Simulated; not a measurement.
# ZrS: geometry relaxation (part 3 of 4)

The same run, continued: ZrS (slab, 40 atoms in the cell); DFT PBE, scalar-relativistic, plane waves, PAW, no spin polarisation; cutoff 420 eV, 3×8×1 k-mesh, Gaussian smearing of 0.1 eV. The structure derives from an entry of the Crystallography Open Database. The input holds or restrains some coordinates. It belongs to a series of runs on one base structure; here: stripe over 1 of 3 cells, two steps.

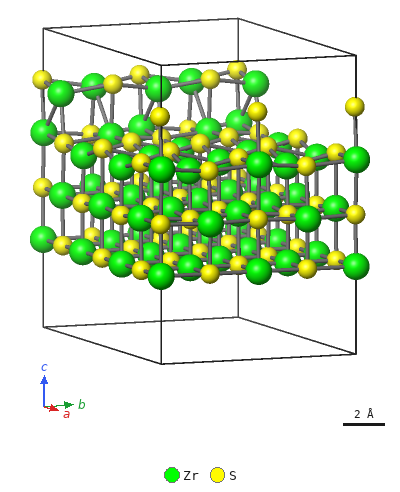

**Figure 1.** The geometry at step 5 of the log (ball-and-stick view of the 1 × 2 repeat of the cell, with the vacuum cut short, seen slightly off an axis).

**Output, continued**
```
  k-point 2: bands = ["-45.4435", "-45.4434", "-45.3733", "-45.3670", "-45.3090", "-45.3026", "-45.1211", "-45.1159", "-44.9901", "-44.9896", "-44.9853", "-44.9683", "-44.9612", "-44.9529", "-44.9274", "-44.9136", "-44.8614", "-44.8614", "-44.7827", "-44.7799", "-23.6139", "-23.6137", "-23.5969", "-23.5764", "-23.5664", "-23.5538", "-23.5471", "-23.5345", "-23.5114", "-23.4850", "-23.4480", "-23.4457", "-23.4246", "-23.4155", "-23.4124", "-23.3850", "-23.3648", "-23.3551", "-23.3546", "-23.3390",
      "-23.3117", "-23.3111", "-23.2992", "-23.2858", "-23.2559", "-23.2477", "-23.2398", "-23.2265", "-23.2003", "-23.1971", "-23.1572", "-23.1450", "-23.1162", "-23.1145", "-23.1121", "-23.1032", "-23.0865", "-23.0864", "-23.0759", "-23.0412", "-23.0356", "-23.0340", "-23.0175", "-23.0085", "-22.9955", "-22.9910", "-22.9791", "-22.9776", "-22.9516", "-22.9046", "-22.9041", "-22.8839", "-22.8805", "-22.8793", "-22.8739", "-22.8708", "-22.8590", "-22.8507", "-22.7713", "-22.7634",
      "-10.5875", "-10.2708", "-10.2449", "-10.0693", "-9.9883", "-9.9191", "-9.8837", "-9.7871", "-9.7824", "-9.6761", "-9.6375", "-9.6230", "-9.5227", "-9.5181", "-9.4405", "-9.1770", "-9.1615", "-9.0858", "-8.8816", "-8.7618", "-2.5199", "-2.3836", "-2.2271", "-2.2093", "-2.1832", "-2.1282", "-2.0444", "-1.9318", "-1.8612", "-1.7343", "-1.7055", "-1.6207", "-1.4771", "-1.3640", "-1.3097", "-1.2946", "-1.2827", "-1.1465", "-0.9651", "-0.9296",
      "-0.9140", "-0.9036", "-0.8664", "-0.8018", "-0.7842", "-0.7193", "-0.7098", "-0.6692", "-0.5942", "-0.5826", "-0.5605", "-0.5356", "-0.5034", "-0.4038", "-0.3865", "-0.3549", "-0.3351", "-0.3081", "-0.2562", "-0.2226", "-0.2117", "-0.1774", "-0.1208", "-0.0573", "-0.0320", "0.0156", "0.0728", "0.0813", "0.1338", "0.1714", "0.2168", "0.2613", "0.3389", "0.3789", "0.4632", "0.5725", "0.6097", "0.7270", "0.9579", "1.0082",
      "2.4228", "2.6846", "2.9990", "3.1002", "3.1179", "3.4075", "3.4778", "3.6606", "3.6871", "3.7832", "3.8507", "3.8709", "4.0566", "4.0997", "4.2167", "4.2773", "4.4192", "4.4802", "4.5097", "4.5255", "4.5438", "4.5944", "4.6606", "4.7736", "4.7840", "4.8741", "4.9384", "4.9658", "5.0315", "5.2253", "5.2367", "5.3018", "5.3558", "5.3801", "5.4523", "5.5495", "5.5871", "5.6512", "5.7266", "5.7932",
      "5.8373", "5.8470", "5.9277", "5.9457", "6.0416", "6.0456", "6.0797", "6.1924", "6.2903", "6.3437", "6.4191", "6.4686", "6.4977", "6.5038", "6.5489", "6.5675", "6.6228", "6.6652", "6.6800", "6.7167"]
  k-point 9: bands = ["-45.4432", "-45.4432", "-45.3702", "-45.3702", "-45.3058", "-45.3058", "-45.1180", "-45.1180", "-44.9894", "-44.9894", "-44.9728", "-44.9728", "-44.9605", "-44.9605", "-44.9213", "-44.9213", "-44.8611", "-44.8611", "-44.7820", "-44.7820", "-23.6176", "-23.6176", "-23.6094", "-23.6094", "-23.5706", "-23.5706", "-23.5465", "-23.5465", "-23.5111", "-23.5111", "-23.4464", "-23.4464", "-23.4259", "-23.4259", "-23.3907", "-23.3907", "-23.3679", "-23.3679", "-23.3378", "-23.3378",
      "-23.3339", "-23.3339", "-23.3104", "-23.3104", "-23.2608", "-23.2608", "-23.2504", "-23.2504", "-23.2205", "-23.2205", "-23.1612", "-23.1612", "-23.1130", "-23.1130", "-23.0976", "-23.0976", "-23.0785", "-23.0785", "-23.0376", "-23.0376", "-23.0278", "-23.0278", "-23.0103", "-23.0103", "-22.9868", "-22.9868", "-22.9752", "-22.9752", "-22.9019", "-22.9019", "-22.8969", "-22.8969", "-22.8758", "-22.8758", "-22.8710", "-22.8710", "-22.8541", "-22.8541", "-22.7665", "-22.7665",
      "-10.1770", "-10.1770", "-10.0373", "-10.0373", "-9.7852", "-9.7852", "-9.7238", "-9.7238", "-9.6088", "-9.6088", "-9.5164", "-9.5164", "-9.3635", "-9.3635", "-9.2044", "-9.2044", "-9.0059", "-9.0059", "-8.6908", "-8.6908", "-2.7939", "-2.7939", "-2.6603", "-2.6603", "-2.3121", "-2.3121", "-2.2520", "-2.2520", "-2.1261", "-2.1261", "-2.0337", "-2.0337", "-1.9414", "-1.9414", "-1.6415", "-1.6415", "-1.3812", "-1.3812", "-1.2923", "-1.2923",
      "-1.0755", "-1.0755", "-0.9982", "-0.9982", "-0.9454", "-0.9454", "-0.8933", "-0.8933", "-0.8654", "-0.8654", "-0.8031", "-0.8031", "-0.7384", "-0.7384", "-0.6179", "-0.6179", "-0.5582", "-0.5582", "-0.4601", "-0.4601", "-0.4080", "-0.4080", "-0.3028", "-0.3028", "-0.1954", "-0.1954", "-0.1536", "-0.1536", "-0.0738", "-0.0738", "0.0655", "0.0655", "0.1551", "0.1551", "0.3070", "0.3070", "0.4414", "0.4414", "0.8486", "0.8486",
      "3.0187", "3.0187", "3.3681", "3.3681", "4.1590", "4.1590", "4.4927", "4.4927", "4.6073", "4.6073", "4.7211", "4.7211", "4.7670", "4.7670", "4.8747", "4.8747", "4.9166", "4.9166", "5.0365", "5.0365", "5.1425", "5.1425", "5.1853", "5.1853", "5.2293", "5.2293", "5.3732", "5.3732", "5.4812", "5.4812", "5.5008", "5.5008", "5.6163", "5.6163", "5.7310", "5.7310", "5.7544", "5.7544", "5.7889", "5.7889",
      "5.8537", "5.8537", "5.8963", "5.8963", "5.9473", "5.9473", "6.0126", "6.0126", "6.1408", "6.1408", "6.2337", "6.2337", "6.2871", "6.2871", "6.3458", "6.3458", "6.3889", "6.3889", "6.4533", "6.4533"]
--- Relaxed structure (10 steps of the walk, 9 accepted, 0 SCFs on fresh bases) ---
  F+E_penalty+E_count = -101767.34922440 eV   max|allowed force component| = 1.832e-2 eV/Å
  atoms:
    - { symbol: Zr, position: [-1.666670551569993e-11, 0.0, 0.07559424519999998] }
    - { symbol: S, position: [0.1666666666833333, 0.0, 0.07559424519999998] }
    - { symbol: Zr, position: [0.01376885759817494, 0.49999999999999994, 0.2031880153553144] }
    - { symbol: S, position: [0.17940422736771838, 0.49999999999999994, 0.20651209669253884] }
    - { symbol: Zr, position: [0.15289780906849162, 0.0, 0.2031880153553144] }
    - { symbol: S, position: [-0.012737560701051786, 0.0, 0.20651209669253884] }
    - { symbol: Zr, position: [0.1666666666833333, 0.49999999999999994, 0.07559424519999998] }
    - { symbol: S, position: [-1.666670551569993e-11, 0.49999999999999994, 0.07559424519999998] }
    - { symbol: Zr, position: [0.33333333333333326, 0.0, 0.07559424519999998] }
    - { symbol: S, position: [0.4999999999833332, 0.0, 0.07559424519999998] }
    - { symbol: Zr, position: [0.3483008053077723, 0.49999999999999994, 0.2052365677005996] }
    - { symbol: S, position: [0.5140418819654595, 0.49999999999999994, 0.19973365220530373] }
    - { symbol: Zr, position: [0.4892850848130067, 0.0, 0.20693084948718737] }
    - { symbol: S, position: [0.32189018728255264, 0.0, 0.19942186208244453] }
    - { symbol: Zr, position: [0.4999999999833332, 0.49999999999999994, 0.07559424519999998] }
    - { symbol: S, position: [0.33333333333333326, 0.49999999999999994, 0.07559424519999998] }
    - { symbol: Zr, position: [0.6666666666833333, 0.0, 0.07559424519999998] }
    - { symbol: S, position: [0.8333333333333333, 0.0, 0.07559424519999998] }
    - { symbol: Zr, position: [0.6773815818536596, 0.49999999999999994, 0.20693084948718737] }
    - { symbol: S, position: [0.8447764793841139, 0.49999999999999994, 0.19942186208244453] }
    - { symbol: Zr, position: [0.8183658613588943, 0.0, 0.2052365677005996] }
    - { symbol: S, position: [0.652624784701207, 0.0, 0.19973365220530373] }
    - { symbol: Zr, position: [0.8333333333333333, 0.49999999999999994, 0.07559424519999998] }
    - { symbol: S, position: [0.6666666666833333, 0.49999999999999994, 0.07559424519999998] }
    - { symbol: Zr, position: [0.011793132286089678, 0.0, 0.3418554231526791] }
    - { symbol: S, position: [0.17944691826401146, 0.0, 0.33552925714312815] }
    - { symbol: Zr, position: [0.1548735343805769, 0.49999999999999994, 0.3418554231526791] }
    - { symbol: S, position: [-0.01278025159734488, 0.49999999999999994, 0.33552925714312815] }
    - { symbol: Zr, position: [0.34809227006621746, 0.0, 0.320338906216234] }
    - { symbol: S, position: [0.5064887997007285, 0.0, 0.3513574951251414] }
    - { symbol: Zr, position: [0.4970907603871736, 0.49999999999999994, 0.3211875814975407] }
    - { symbol: S, position: [0.33246263404965626, 0.49999999999999994, 0.34371724486900734] }
    - { symbol: Zr, position: [0.6695759062794928, 0.0, 0.3211875814975407] }
    - { symbol: S, position: [0.8342040326170103, 0.0, 0.34371724486900734] }
    - { symbol: Zr, position: [0.8185743966004492, 0.49999999999999994, 0.320338906216234] }
    - { symbol: S, position: [0.6601778669659379, 0.49999999999999994, 0.3513574951251414] }
    - { symbol: Zr, position: [0.01778471337454524, 0.49999999999999994, 0.4577897330173534] }
    - { symbol: S, position: [0.17698691780932538, 0.49999999999999994, 0.47528255785648665] }
    - { symbol: Zr, position: [0.1488819532921213, 0.0, 0.4577897330173534] }
    - { symbol: S, position: [-0.01032025114265881, 0.0, 0.47528255785648665] }
--- Löwdin populations: 40 sites ---
  site symbol       q [e]
     0     Zr     11.6328
     1      S      6.2249
     2     Zr     11.7403
     3      S      6.1531
     4     Zr     11.7403
     5      S      6.1531
     6     Zr     11.6328
     7      S      6.2249
     8     Zr     11.6039
     9      S      6.2527
    10     Zr     11.7621
    11      S      5.9816
    12     Zr     11.7946
    13      S      6.0110
    14     Zr     11.6326
    15      S      6.2390
    16     Zr     11.6326
    17      S      6.2390
    18     Zr     11.7946
    19      S      6.0110
    20     Zr     11.7621
    21      S      5.9816
    22     Zr     11.6039
    23      S      6.2527
    24     Zr     11.6640
    25      S      6.1295
    26     Zr     11.6640
    27      S      6.1295
    28     Zr     11.6397
    29      S      6.3048
    30     Zr     11.5782
    31      S      6.3349
    32     Zr     11.5782
    33      S      6.3349
    34     Zr     11.6397
    35      S      6.3048
    36     Zr     11.5551
    37      S      6.3356
    38     Zr     11.5551
    39      S      6.3356
  spilling = 0.007942 (of n_electrons = 360.000000)
```

**File populations.tsv**
```
# site	symbol	l	j	q
# orbitals = lowdin
# n_electrons = 360.000000
# spilling = 0.007942
0	Zr	0_4S	-	1.973788
0	Zr	0_5S	-	0.476745
0	Zr	1_4P	-	5.988110
0	Zr	2_4D	-	3.194107
1	S	0_3S	-	1.626916
1	S	1_3P	-	4.597972
2	Zr	0_4S	-	1.963770
2	Zr	0_5S	-	0.464600
2	Zr	1_4P	-	5.988572
2	Zr	2_4D	-	3.323309
3	S	0_3S	-	1.608388
3	S	1_3P	-	4.544693
4	Zr	0_4S	-	1.963770
4	Zr	0_5S	-	0.464600
4	Zr	1_4P	-	5.988572
4	Zr	2_4D	-	3.323309
5	S	0_3S	-	1.608388
5	S	1_3P	-	4.544693
6	Zr	0_4S	-	1.973788
6	Zr	0_5S	-	0.476745
6	Zr	1_4P	-	5.988110
6	Zr	2_4D	-	3.194107
7	S	0_3S	-	1.626916
7	S	1_3P	-	4.597972
8	Zr	0_4S	-	1.972757
8	Zr	0_5S	-	0.495030
8	Zr	1_4P	-	5.986143
8	Zr	2_4D	-	3.150000
9	S	0_3S	-	1.633410
9	S	1_3P	-	4.619280
10	Zr	0_4S	-	1.962865
10	Zr	0_5S	-	0.474283
10	Zr	1_4P	-	5.988729
10	Zr	2_4D	-	3.336253
11	S	0_3S	-	1.555964
11	S	1_3P	-	4.425644
12	Zr	0_4S	-	1.961168
12	Zr	0_5S	-	0.468059
12	Zr	1_4P	-	5.987232
12	Zr	2_4D	-	3.378124
13	S	0_3S	-	1.568909
13	S	1_3P	-	4.442052
14	Zr	0_4S	-	1.972815
14	Zr	0_5S	-	0.484950
14	Zr	1_4P	-	5.985995
14	Zr	2_4D	-	3.188889
15	S	0_3S	-	1.630532
15	S	1_3P	-	4.608423
16	Zr	0_4S	-	1.972815
16	Zr	0_5S	-	0.484950
16	Zr	1_4P	-	5.985995
16	Zr	2_4D	-	3.188889
17	S	0_3S	-	1.630532
17	S	1_3P	-	4.608423
18	Zr	0_4S	-	1.961168
18	Zr	0_5S	-	0.468059
18	Zr	1_4P	-	5.987232
18	Zr	2_4D	-	3.378124
19	S	0_3S	-	1.568909
19	S	1_3P	-	4.442052
20	Zr	0_4S	-	1.962865
20	Zr	0_5S	-	0.474283
20	Zr	1_4P	-	5.988729
20	Zr	2_4D	-	3.336253
21	S	0_3S	-	1.555964
21	S	1_3P	-	4.425644
22	Zr	0_4S	-	1.972757
22	Zr	0_5S	-	0.495030
22	Zr	1_4P	-	5.986143
22	Zr	2_4D	-	3.150000
23	S	0_3S	-	1.633410
23	S	1_3P	-	4.619280
24	Zr	0_4S	-	1.965260
24	Zr	0_5S	-	0.463976
24	Zr	1_4P	-	5.988759
24	Zr	2_4D	-	3.246022
25	S	0_3S	-	1.595387
25	S	1_3P	-	4.534088
26	Zr	0_4S	-	1.965260
26	Zr	0_5S	-	0.463976
26	Zr	1_4P	-	5.988759
26	Zr	2_4D	-	3.246022
27	S	0_3S	-	1.595387
27	S	1_3P	-	4.534088
28	Zr	0_4S	-	1.967612
28	Zr	0_5S	-	0.479394
28	Zr	1_4P	-	5.984275
28	Zr	2_4D	-	3.208468
29	S	0_3S	-	1.675371
29	S	1_3P	-	4.629467
30	Zr	0_4S	-	1.968471
30	Zr	0_5S	-	0.458110
30	Zr	1_4P	-	5.985714
30	Zr	2_4D	-	3.165940
31	S	0_3S	-	1.681953
31	S	1_3P	-	4.652912
32	Zr	0_4S	-	1.968471
32	Zr	0_5S	-	0.458110
32	Zr	1_4P	-	5.985714
32	Zr	2_4D	-	3.165940
33	S	0_3S	-	1.681953
33	S	1_3P	-	4.652912
34	Zr	0_4S	-	1.967612
34	Zr	0_5S	-	0.479394
34	Zr	1_4P	-	5.984275
34	Zr	2_4D	-	3.208468
35	S	0_3S	-	1.675371
35	S	1_3P	-	4.629467
36	Zr	0_4S	-	1.973956
36	Zr	0_5S	-	0.452468
36	Zr	1_4P	-	5.982656
36	Zr	2_4D	-	3.146016
37	S	0_3S	-	1.719504
37	S	1_3P	-	4.616117
38	Zr	0_4S	-	1.973956
38	Zr	0_5S	-	0.452468
38	Zr	1_4P	-	5.982656
38	Zr	2_4D	-	3.146016
39	S	0_3S	-	1.719504
39	S	1_3P	-	4.616117
```

**Trajectory as extended XYZ (Å, eV, eV/Å), 3 of the 10 frames kept, from step=1 to step=10**
```
40
Lattice="15.6856 0.0000 0.0000 0.0000 5.2285 0.0000 0.0000 0.0000 19.8428" Properties=species:S:1:pos:R:3:forces:R:3 step=1 energy=-101764.13962
Zr    0.0000    0.0000    1.5000   -0.0033   0.0000   1.8508
S     2.6143    0.0000    1.5000   -0.0068   0.0000  -1.2260
Zr    0.0000    2.6143    4.1143   -0.0208   0.0000  -0.2473
S     2.6143    2.6143    4.1143    0.0955   0.0000  -0.6555
Zr    2.6143    0.0000    4.1143    0.0208   0.0000  -0.2473
S     0.0000    0.0000    4.1143   -0.0955   0.0000  -0.6555
Zr    2.6143    2.6143    1.5000    0.0033   0.0000   1.8508
S     0.0000    2.6143    1.5000    0.0068   0.0000  -1.2260
Zr    5.2285    0.0000    1.5000    0.0232   0.0000   1.8591
S     7.8428    0.0000    1.5000    0.0017   0.0000  -1.3459
Zr    5.2285    2.6143    4.1143    0.0566   0.0000  -0.0798
S     7.8428    2.6143    4.1143   -0.0044   0.0000  -0.0274
Zr    7.8428    0.0000    4.1143    0.0163   0.0000  -0.0231
S     5.2285    0.0000    4.1143    0.0279   0.0000  -0.1942
Zr    7.8428    2.6143    1.5000    0.0579   0.0000   1.7444
S     5.2285    2.6143    1.5000   -0.0401   0.0000  -1.3954
Zr   10.4570    0.0000    1.5000   -0.0579   0.0000   1.7444
S    13.0713    0.0000    1.5000    0.0401   0.0000  -1.3954
Zr   10.4570    2.6143    4.1143   -0.0163   0.0000  -0.0231
S    13.0713    2.6143    4.1143   -0.0279   0.0000  -0.1942
Zr   13.0713    0.0000    4.1143   -0.0566   0.0000  -0.0798
S    10.4570    0.0000    4.1143    0.0044   0.0000  -0.0274
Zr   13.0713    2.6143    1.5000   -0.0232   0.0000   1.8591
S    10.4570    2.6143    1.5000   -0.0017   0.0000  -1.3459
Zr    0.0000    0.0000    6.7285    0.1824   0.0000   0.3119
S     2.6143    0.0000    6.7285    0.1245   0.0000   0.8123
Zr    2.6143    2.6143    6.7285   -0.1824   0.0000   0.3119
S     0.0000    2.6143    6.7285   -0.1245   0.0000   0.8123
Zr    5.2285    0.0000    6.7285   -0.1808   0.0000  -0.9895
S     7.8428    0.0000    6.7285   -0.0082   0.0000   1.3094
Zr    7.8428    2.6143    6.7285    0.0635   0.0000  -1.6936
S     5.2285    2.6143    6.7285    0.1053   0.0000   1.0217
Zr   10.4570    0.0000    6.7285   -0.0635   0.0000  -1.6936
S    13.0713    0.0000    6.7285   -0.1053   0.0000   1.0217
Zr   13.0713    2.6143    6.7285    0.1808   0.0000  -0.9895
S    10.4570    2.6143    6.7285    0.0082   0.0000   1.3094
Zr    0.0000    2.6143    9.3428    1.3144   0.0000  -2.0970
S     2.6143    2.6143    9.3428    0.3656   0.0000   1.0650
Zr    2.6143    0.0000    9.3428   -1.3144   0.0000  -2.0970
S     0.0000    0.0000    9.3428   -0.3656   0.0000   1.0650
40
Lattice="15.6856 0.0000 0.0000 0.0000 5.2285 0.0000 0.0000 0.0000 19.8428" Properties=species:S:1:pos:R:3:forces:R:3 step=5 energy=-101767.11639
Zr    0.0000    0.0000    1.5000    0.3018   0.0000   1.6185
S     2.6143    0.0000    1.5000   -0.0796   0.0000  -1.8674
Zr    0.0713    2.6143    4.0126    0.2369   0.0000  -0.0255
S     2.6889    2.6143    4.0993    0.0636   0.0000   0.0920
Zr    2.5429    0.0000    4.0126   -0.2369   0.0000  -0.0255
S    -0.0746    0.0000    4.0993   -0.0636   0.0000   0.0920
Zr    2.6143    2.6143    1.5000   -0.3018   0.0000   1.6185
S     0.0000    2.6143    1.5000    0.0796   0.0000  -1.8674
Zr    5.2285    0.0000    1.5000   -0.2196   0.0000   1.1665
S     7.8428    0.0000    1.5000   -0.0896   0.0000  -1.2333
Zr    5.3269    2.6143    4.0982    0.1908   0.0000  -0.0126
S     7.9357    2.6143    3.9363    0.0397   0.0000   0.2649
Zr    7.7826    0.0000    4.0992   -0.0228   0.0000  -0.0205
S     5.1937    0.0000    3.9297   -0.1431   0.0000   0.1637
Zr    7.8428    2.6143    1.5000   -0.3866   0.0000   1.1550
S     5.2285    2.6143    1.5000    0.0233   0.0000  -1.2985
Zr   10.4570    0.0000    1.5000    0.3866   0.0000   1.1550
S    13.0713    0.0000    1.5000   -0.0233   0.0000  -1.2985
Zr   10.5172    2.6143    4.0992    0.0228   0.0000  -0.0205
S    13.1061    2.6143    3.9297    0.1431   0.0000   0.1637
Zr   12.9729    0.0000    4.0982   -0.1908   0.0000  -0.0126
S    10.3641    0.0000    3.9363   -0.0397   0.0000   0.2649
Zr   13.0713    2.6143    1.5000    0.2196   0.0000   1.1665
S    10.4570    2.6143    1.5000    0.0896   0.0000  -1.2333
Zr    0.0762    0.0000    6.8641    0.2531   0.0000  -0.0740
S     2.7586    0.0000    6.6385   -0.0689   0.0000   0.1502
Zr    2.5381    2.6143    6.8641   -0.2531   0.0000  -0.0740
S    -0.1443    2.6143    6.6385    0.0689   0.0000   0.1502
Zr    5.3826    0.0000    6.3378    0.2243   0.0000   0.1351
S     7.9197    0.0000    6.9966   -0.0952   0.0000  -0.0564
Zr    7.8272    2.6143    6.3631   -0.1047   0.0000  -0.0987
S     5.2482    2.6143    6.8721   -0.0139   0.0000  -0.0609
Zr   10.4726    0.0000    6.3631    0.1047   0.0000  -0.0987
S    13.0516    0.0000    6.8721    0.0139   0.0000  -0.0609
Zr   12.9173    2.6143    6.3378   -0.2243   0.0000   0.1351
S    10.3802    2.6143    6.9966    0.0952   0.0000  -0.0564
Zr    0.2840    2.6143    9.0839   -0.0947   0.0000   0.0136
S     2.7772    2.6143    9.4911    0.0030   0.0000  -0.0130
Zr    2.3302    0.0000    9.0839    0.0947   0.0000   0.0136
S    -0.1630    0.0000    9.4911   -0.0030   0.0000  -0.0130
```

Time and hardware: the PBE relaxation behind this (40 atoms in its input) needed 14 min of wall time on 4 threads of Intel Xeon 6975P-C (Granite Rapids), with a peak memory of 7.2 GiB. The command was `dft run input.yaml --threads 4 --pin off --max-ram 11264MiB --backend cpu --events-out ev --progress --plain --runs-dir out`. The host was shared, and the program was a development build.
